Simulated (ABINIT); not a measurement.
# Hubbard response calculation, with input and output: Ni3Si (part 4 of 4)

The same run, continued: Ni3Si (Pm-3m, 4 atoms in the cell); Kohn-Sham DFT of a periodic cell, LDA-Teter, DFT+U, JTH PAW LDA v2.0, spin-polarised (ABINIT 10.8.3); cutoff 1115.67 eV, 4×4×4 k-mesh, cold smearing of 0.1 eV, collinear spins. The structure derives from an entry of the Crystallography Open Database. Some settings of this run were made unusual or wrong on purpose.

Geometry of the input (Å; fractional positions):
```
3.5420  0.0000  0.0000
0.0000  3.5420  0.0000
0.0000  0.0000  3.5420
Ni 0.5000  0.5000  0.0000
Ni 0.5000  0.0000  0.5000
Ni 0.0000  0.5000  0.5000
Si 0.0000  0.0000  0.0000
```

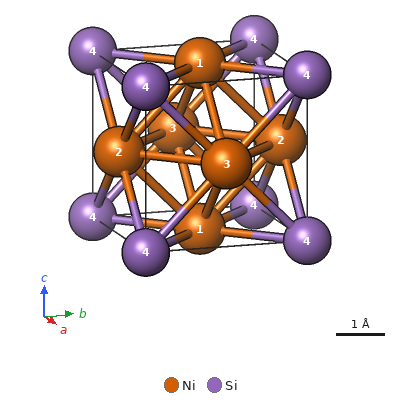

Figure 1. The structure (ball-and-stick view of the cell of the calculation, seen slightly off an axis; atoms are numbered from 1 in the order of the input). An atom can appear more than once, as a periodic image.

What the program printed, continued
```
 ******************************************
 DFT+U Method used: FLL
 ******************************************

================================================================================

--- !BeginCycle
iteration_state: {dtset: 3, }
solver: {iscf: 17, nstep: 75, nline: 4, wfoptalg: 10, }
tolerances: {tolvrs: 1.00E-03, }
...

     iter   Etot(hartree)      deltaE(h)  residm     nres2   difmagsph maxmagsph
 ETOT  1  -517.12285744005    -5.171E+02 5.164E-05 9.423E-02 9.298E-02 9.298E-02
 ETOT  2  -517.12293138989    -7.395E-05 3.945E-05 5.145E-02 1.275E-02 1.057E-01
 ETOT  3  -517.12343220475    -5.008E-04 1.333E-04 1.158E+00 2.348E-02 1.292E-01
 ETOT  4  -517.12301259781     4.196E-04 1.475E-04 1.648E-02 2.848E-03 1.283E-01
 ETOT  5  -517.12304954489    -3.695E-05 1.456E-05 2.519E-03 2.469E-02 1.530E-01
 ETOT  6  -517.12305941174    -9.867E-06 2.627E-05 2.030E-03 5.778E-03 1.588E-01
 ETOT  7  -517.12306330047    -3.889E-06 2.218E-05 4.329E-03 1.143E-03 1.581E-01
 ETOT  8  -517.12306389936    -5.989E-07 3.538E-05 2.156E-03 8.880E-04 1.572E-01
 ETOT  9  -517.12306386259     3.678E-08 2.517E-05 1.724E-04 8.834E-04 1.564E-01

 At SCF step    9       nres2   =  1.72E-04 < tolvrs=  1.00E-03 =>converged.

 Cartesian components of stress tensor (hartree/bohr^3)
  sigma(1 1)=  6.39871544E-04  sigma(3 2)=  1.59634652E-09
  sigma(2 2)=  6.39462269E-04  sigma(3 1)= -2.83801221E-09
  sigma(3 3)=  6.57914865E-04  sigma(2 1)= -1.43248981E-09

--- !ResultsGS
iteration_state: {dtset: 3, }
comment   : Summary of ground state results
lattice_vectors:
- [  6.6934099,   0.0000000,   0.0000000, ]
- [  0.0000000,   6.6934099,   0.0000000, ]
- [  0.0000000,   0.0000000,   6.6934099, ]
lattice_lengths: [   6.69341,    6.69341,    6.69341, ]
lattice_angles: [ 90.000,  90.000,  90.000, ] # degrees, (23, 13, 12)
lattice_volume:   2.9987639E+02
convergence: {deltae:  3.678E-08, res2:  1.724E-04, residm:  2.517E-05, diffor: null, }
etotal    :  -5.17123064E+02
entropy   :   0.00000000E+00
fermie    :   4.18231494E-01
cartesian_stress_tensor: # hartree/bohr^3
- [  6.39871544E-04,  -1.43248981E-09,  -2.83801221E-09, ]
- [ -1.43248981E-09,   6.39462269E-04,   1.59634652E-09, ]
- [ -2.83801221E-09,   1.59634652E-09,   6.57914865E-04, ]
pressure_GPa:  -1.8999E+01
xred      :
- [  5.0000E-01,   5.0000E-01,   0.0000E+00, Ni]
- [  5.0000E-01,   0.0000E+00,   5.0000E-01, Ni]
- [  0.0000E+00,   5.0000E-01,   5.0000E-01, Ni]
- [  0.0000E+00,   0.0000E+00,   0.0000E+00, Si]
cartesian_forces: # hartree/bohr
- [ -2.82186918E-08,  -2.29800159E-07,   3.00863531E-07, ]
- [  5.24649980E-08,   1.68084920E-08,  -1.37694620E-07, ]
- [ -5.08495539E-08,   7.74047895E-08,  -2.69468257E-07, ]
- [  2.66032477E-08,   1.35586878E-07,   1.06299347E-07, ]
force_length_stats: {min:   1.48306810E-07, max:   3.79635710E-07, mean:   2.46803016E-07, }
...

 Integrated electronic and magnetization densities in atomic spheres:
 ------------------------------------------------------------------------------------------------------------
 Radius=ratsph(iatom), smearing ratsm=  0.0000. Diff(up-dn)=approximate z local magnetic moment.
    Atom    Radius    up_density   dn_density  Total(up+dn)  Diff(up-dn)
    1 Ni   1.81432     7.857043     8.013402     15.870445    -0.156359
    2 Ni   1.81432     7.935653     7.936170     15.871823    -0.000517
    3 Ni   1.81432     7.936017     7.936446     15.872463    -0.000430
    4 Si   1.90945     0.749878     0.742587      1.492465     0.007291
 ------------------------------------------------------------------------------------------------------------
  Sum:                24.478590    24.628605     49.107195    -0.150015
 Total magnetization (from the atomic spheres):               -0.150015
 Total magnetization (exact up - dn):                         -0.110773

 ---------- DFT+U DATA ---------------------------------------------------

 ====== For Atom     1, occupations for correlated orbitals. lpawu =   2

 Atom   1. Occ. for lpawu and for spin  1 =   3.68852
 Atom   1. Occ. for lpawu and for spin  2 =   3.85160
 => On atom   1,  local Mag. for lpawu is        0.163073

 == Occupation matrix for correlated orbitals:

 Occupation matrix for spin  1
     0.73990   -0.00000    0.00000    0.00000   -0.00000
    -0.00000    0.69736   -0.00000   -0.00000    0.00000
     0.00000   -0.00000    0.79801    0.00000    0.00001
     0.00000   -0.00000    0.00000    0.69741    0.00000
    -0.00000    0.00000    0.00001    0.00000    0.75584

 Occupation matrix for spin  2
     0.76152   -0.00000    0.00000    0.00000   -0.00000
    -0.00000    0.75122    0.00000    0.00000    0.00000
     0.00000    0.00000    0.81186    0.00000    0.00001
     0.00000    0.00000    0.00000    0.75122    0.00000
    -0.00000    0.00000    0.00001    0.00000    0.77578

 ====== For Atom     2, occupations for correlated orbitals. lpawu =   2

 Atom   2. Occ. for lpawu and for spin  1 =   3.76949
 Atom   2. Occ. for lpawu and for spin  2 =   3.77254
 => On atom   2,  local Mag. for lpawu is        0.003055

 == Occupation matrix for correlated orbitals:

 Occupation matrix for spin  1
     0.73302    0.00000   -0.00000    0.00000   -0.00000
     0.00000    0.71041   -0.00000   -0.00000    0.00000
    -0.00000   -0.00000    0.77794    0.00000    0.01683
     0.00000   -0.00000    0.00000    0.75274   -0.00000
    -0.00000    0.00000    0.01683   -0.00000    0.79537

 Occupation matrix for spin  2
     0.72398    0.00000   -0.00000    0.00000    0.00000
     0.00000    0.73852   -0.00000   -0.00000    0.00000
    -0.00000   -0.00000    0.77115   -0.00000    0.01717
     0.00000   -0.00000   -0.00000    0.74653    0.00000
     0.00000    0.00000    0.01717    0.00000    0.79235

 ====== For Atom     3, occupations for correlated orbitals. lpawu =   2

 Atom   3. Occ. for lpawu and for spin  1 =   3.76976
 Atom   3. Occ. for lpawu and for spin  2 =   3.77270
 => On atom   3,  local Mag. for lpawu is        0.002942

 == Occupation matrix for correlated orbitals:

 Occupation matrix for spin  1
     0.73307    0.00000   -0.00000    0.00000    0.00000
     0.00000    0.75278    0.00000    0.00000    0.00000
    -0.00000    0.00000    0.77798   -0.00000   -0.01683
     0.00000    0.00000   -0.00000    0.71051    0.00000
     0.00000    0.00000   -0.01683    0.00000    0.79541

 Occupation matrix for spin  2
     0.72402   -0.00000   -0.00000    0.00000    0.00000
    -0.00000    0.74657    0.00000   -0.00000    0.00000
    -0.00000    0.00000    0.77119    0.00000   -0.01715
     0.00000   -0.00000    0.00000    0.73854   -0.00000
     0.00000    0.00000   -0.01715   -0.00000    0.79239

 ---------- calculate U, (J) start ----------

 All pawujat  ok and equal to   1
 macro_uj=4 and nspden=2, Hunds J determination -- L. MacEnulty August 2021

*********************************************************************
************************  Linear Response J  ************************

 Info printed for perturbed atom:    1

  Perturbations         Magnetizations
 --------------- -----------------------------
    beta  [eV]     Unscreened      Screened
 --------------- -----------------------------
   0.0000000000  -0.0000254695  -0.0000254695
   0.1000000000  -0.0443969536  -0.1592902025

                    Scalar response functions:
                    Chi0 [eV^-1]:     -0.98603
                    Chi [eV^-1]:      -1.59265

 The scalar J from the two-point regression scheme is   0.38628 eV.
*********************************************************************
*********************************************************************
Note: For more reliable linear regressions of the response
matrices, it is advised that you have more than two points.
See the LRUJ protocol for more information.

 URES      ii    nat       r_max    U(J)[eV]   U_ASA[eV]   U_inf[eV]
 URES       1      3     4.73300     0.30591     0.24601     0.23799
 URES       2     24    11.59330     0.37675     0.30298     0.29310
 URES       3     81    15.69740     0.38513     0.30972     0.29963
 URES       4    192    23.18670     0.38718     0.31137     0.30122

 ---------- calculate U, (J) end --------------

================================================================================

 ----iterations are completed or convergence reached----

 Mean square residual over all n,k,spin=   91.536E-09; max=  25.167E-06
 reduced coordinates (array xred) for    4 atoms
       0.500000000000      0.500000000000      0.000000000000
       0.500000000000      0.000000000000      0.500000000000
       0.000000000000      0.500000000000      0.500000000000
       0.000000000000      0.000000000000      0.000000000000
 rms dE/dt=  1.0383E-06; max dE/dt=  1.7600E-06; dE/dt below (all hartree)
    1       0.000000409095      0.000001760034     -0.000002176233
    2      -0.000000130954      0.000000109381      0.000000759216
    3       0.000000560573     -0.000000296215      0.000001641231
    4       0.000000042149     -0.000000685651     -0.000000873935

 cartesian coordinates (angstrom) at end:
    1      1.77100000000000     1.77100000000000     0.00000000000000
    2      1.77100000000000     0.00000000000000     1.77100000000000
    3      0.00000000000000     1.77100000000000     1.77100000000000
    4      0.00000000000000     0.00000000000000     0.00000000000000

 cartesian forces (hartree/bohr) at end:
    1     -0.00000002821869    -0.00000022980016     0.00000030086353
    2      0.00000005246500     0.00000001680849    -0.00000013769462
    3     -0.00000005084955     0.00000007740479    -0.00000026946826
    4      0.00000002660325     0.00000013558688     0.00000010629935
 frms,max,avg= 1.5212374E-07 3.0086353E-07  -3.290E-08 -3.315E-08  2.427E-08 h/b

 cartesian forces (eV/Angstrom) at end:
    1     -0.00000145106348    -0.00001181679931     0.00001547102480
    2      0.00000269785867     0.00000086432741    -0.00000708054206
    3     -0.00000261478919     0.00000398031431    -0.00001385661492
    4      0.00000136799400     0.00000697215759     0.00000546613218
 frms,max,avg= 7.8225172E-06 1.5471025E-05  -1.692E-06 -1.705E-06  1.248E-06 e/A
 length scales=  1.000000000000  1.000000000000  1.000000000000 bohr
              =  0.529177210544  0.529177210544  0.529177210544 angstroms
 Fermi (or HOMO) energy (hartree) =   0.41823   Average Vxc (hartree)=  -0.48654
 Magnetization (Bohr magneton)=  1.10772795E-01
 Total spin up =  2.89446136E+01   Total spin down =  2.90553864E+01
 Eigenvalues (hartree) for nkpt=  36  k points, SPIN UP:
 kpt#   1, nband= 36, wtk=  0.01563, kpt=  0.0000  0.0000  0.0000 (reduced coord)
  -3.34365   -3.34274   -3.34058   -1.90678   -1.90654   -1.90651   -1.90521   -1.90356
  -1.90356   -1.89876   -1.89873   -1.89701   -0.01461    0.24255    0.27227    0.27391
   0.29066    0.29170    0.29170    0.36125    0.36127    0.36461    0.38454    0.38454
   0.38470    0.39480    0.39739    0.40737    0.41659    0.42007    0.42008    0.57975
   0.64504    0.64576    0.79103    0.79110
      occupation numbers for kpt#   1
   1.00000    1.00000    1.00000    1.00000    1.00000    1.00000    1.00000    1.00000
   1.00000    1.00000    1.00000    1.00000    1.00000    1.00000    1.00000    1.00000
   1.00000    1.00000    1.00000    1.00000    1.00000    1.00000    1.00000    1.00000
   1.00000    1.00000    1.00000    1.00033    0.79983    0.09889    0.09727    0.00000
   0.00000    0.00000    0.00000    0.00000
 prteigrs : prtvol=0 or 1, do not print more k-points.

 Eigenvalues (hartree) for nkpt=  36  k points, SPIN DOWN:
 kpt#   1, nband= 36, wtk=  0.01563, kpt=  0.0000  0.0000  0.0000 (reduced coord)
  -3.34777   -3.34362   -3.34290   -1.91014   -1.91014   -1.90855   -1.90572   -1.90549
  -1.90547   -1.90312   -1.89962   -1.89960   -0.01405    0.24069    0.26961    0.27211
   0.28698    0.28699    0.28887    0.35592    0.35977    0.35979    0.38512    0.38524
   0.38524    0.39033    0.39405    0.40346    0.41199    0.41201    0.41698    0.57871
   0.64362    0.64468    0.79163    0.79166
      occupation numbers for kpt#   1
   1.00000    1.00000    1.00000    1.00000    1.00000    1.00000    1.00000    1.00000
   1.00000    1.00000    1.00000    1.00000    1.00000    1.00000    1.00000    1.00000
   1.00000    1.00000    1.00000    1.00000    1.00000    1.00000    1.00000    1.00000
   1.00000    1.00000    1.00000    1.00000    1.03977    1.04017    0.71526    0.00000
   0.00000    0.00000    0.00000    0.00000
 prteigrs : prtvol=0 or 1, do not print more k-points.

--- !EnergyTerms
iteration_state     : {dtset: 3, }
comment             : Components of total free energy in Hartree
kinetic             :  8.84261287444723E+01
hartree             :  1.45224741466412E+02
xc                  : -2.22108490943030E+01
Ewald energy        : -3.12794308692021E+02
psp_core            :  1.33957264078086E+01
local_psp           : -4.12853506094916E+02
PAW spherical_terms : -1.63105283648018E+01
internal            : -5.17122595627349E+02
'-kT*entropy'       :  4.34359505851242E-06
total_energy        : -5.17122591283754E+02
total_energy_eV     : -1.40716225679448E+04
...

--- !EnergyTermsDC
iteration_state     : {dtset: 3, }
comment             : '"Double-counting" decomposition of free energy'
band_energy         : -4.36479166437131E+01
Ewald energy        : -3.12794308692021E+02
psp_core            :  1.33957264078086E+01
xc_dc               : -1.39700471887981E+02
PAW spherical_terms : -3.43760973902753E+01
internal            : -5.17123068206181E+02
'-kT*entropy'       :  4.34359505851242E-06
total_energy_dc     : -5.17123063862586E+02
total_energy_dc_eV  : -1.40716354274699E+04
...

--- !EnergyTermsWithPAWCore
iteration_state     : {dtset: 3, }
comment             : 'Components of total free energy, including PAW core contributions'
Total energy        : -4.84420331576921E+03
Total energy DC     : -4.84420378834805E+03
Total energy (eV)   : -1.31817487479458E+05
Total energy DC (eV): -1.31817500338983E+05
...

 Cartesian components of stress tensor (hartree/bohr^3)
  sigma(1 1)=  6.39871544E-04  sigma(3 2)=  1.59634652E-09
  sigma(2 2)=  6.39462269E-04  sigma(3 1)= -2.83801221E-09
  sigma(3 3)=  6.57914865E-04  sigma(2 1)= -1.43248981E-09

-Cartesian components of stress tensor (GPa)         [Pressure= -1.8999E+01 GPa]
- sigma(1 1)=  1.88256708E+01  sigma(3 2)=  4.69661361E-05
- sigma(2 2)=  1.88136295E+01  sigma(3 1)= -8.34972021E-05
- sigma(3 3)=  1.93565236E+01  sigma(2 1)= -4.21453054E-05

== END DATASET(S) ==============================================================
================================================================================

 -outvars: echo values of variables after computation  --------
            acell      1.0000000000E+00  1.0000000000E+00  1.0000000000E+00 Bohr
           etotal1    -5.1712306386E+02
           etotal2    -5.1712280848E+02
           etotal3    -5.1712306386E+02
            fcart1    -1.0378611399E-08  9.1725206297E-09 -3.9422643990E-08
                       9.0383584276E-08 -8.9075282564E-08  1.4031638622E-07
                      -8.0604622429E-08  1.2750803091E-07  1.3394049175E-07
                       5.9964955198E-10 -4.7605268972E-08 -2.3483423398E-07
            fcart2    -3.4599226659E-07 -1.3026919197E-07  6.1216273315E-07
                       2.3234745765E-07 -2.4683540500E-07  8.5989896031E-07
                       1.3908006688E-07  2.9265039912E-07 -1.5309873176E-06
                      -2.5435257938E-08  8.4454197840E-08  5.8925624148E-08
            fcart3    -2.8218691833E-08 -2.2980015936E-07  3.0086353098E-07
                       5.2464997993E-08  1.6808491977E-08 -1.3769462027E-07
                      -5.0849553856E-08  7.7404789547E-08 -2.6946825728E-07
                       2.6603247695E-08  1.3558687784E-07  1.0629934657E-07
            rprim      6.6934099380E+00  0.0000000000E+00  0.0000000000E+00
                       0.0000000000E+00  6.6934099380E+00  0.0000000000E+00
                       0.0000000000E+00  0.0000000000E+00  6.6934099380E+00
           strten1     6.3996566261E-04  6.3955270888E-04  6.5801116103E-04
                       4.7811739933E-09 -6.6056570078E-10 -8.5271047580E-10
           strten2     6.6945188689E-04  6.7059495218E-04  6.8492851815E-04
                      -3.9473374621E-09  1.0085498810E-09 -3.1281160259E-09
           strten3     6.3987154399E-04  6.3946226919E-04  6.5791486497E-04
                       1.5963465196E-09 -2.8380122148E-09 -1.4324898141E-09
           xangst      1.7710000000E+00  1.7710000000E+00  0.0000000000E+00
                       1.7710000000E+00  0.0000000000E+00  1.7710000000E+00
                       0.0000000000E+00  1.7710000000E+00  1.7710000000E+00
                       0.0000000000E+00  0.0000000000E+00  0.0000000000E+00
             xred      5.0000000000E-01  5.0000000000E-01  0.0000000000E+00
                       5.0000000000E-01  0.0000000000E+00  5.0000000000E-01
                       0.0000000000E+00  5.0000000000E-01  5.0000000000E-01
                       0.0000000000E+00  0.0000000000E+00  0.0000000000E+00
 Calculation completed.
```

File lruj.log
```
.Version 10.8.3 of LRUJ
--------------------------------------------------------|---------------------------------------
 Linear:        -0.9904758    -1.6448138     0.4016443  |    0.0012134    0.0144860    0.0054954
 Quadratic:     -0.9898110    -1.6369302     0.3993943  |    0.0011160    0.0133394    0.0051069
*************************************************************************************************
*************************************************************************************************
```

Outcome

| quantity | value |
| --- | --- |
| outcome | converged |
| space group (tolerance 0.01 Å) | Pm-3m (221) |
| electrons treated | 58 |
| free energy | −14071.6247 eV |
| Fermi energy | 11.354 eV |
| gap on the k-point mesh | none (metallic) |
| net moment of the cell | 0.00 μB |
| pressure | −19.26 GPa |
| largest force (length of the vector) | under 0.001 eV/Å |
| wall time | 28 min |
| peak memory | 0.29 GiB |

Some settings of this run were drawn to be unusual or wrong (tolvrs set to 0.001 (from 1e-09)). It converged; results that depend on the unusual settings are not reference values. Points of doubt noted for this run: cell small for linear response; moments collapsed.

Hardware used: one thread of AMD EPYC 7R43 (Zen 3). The host was shared with other jobs.
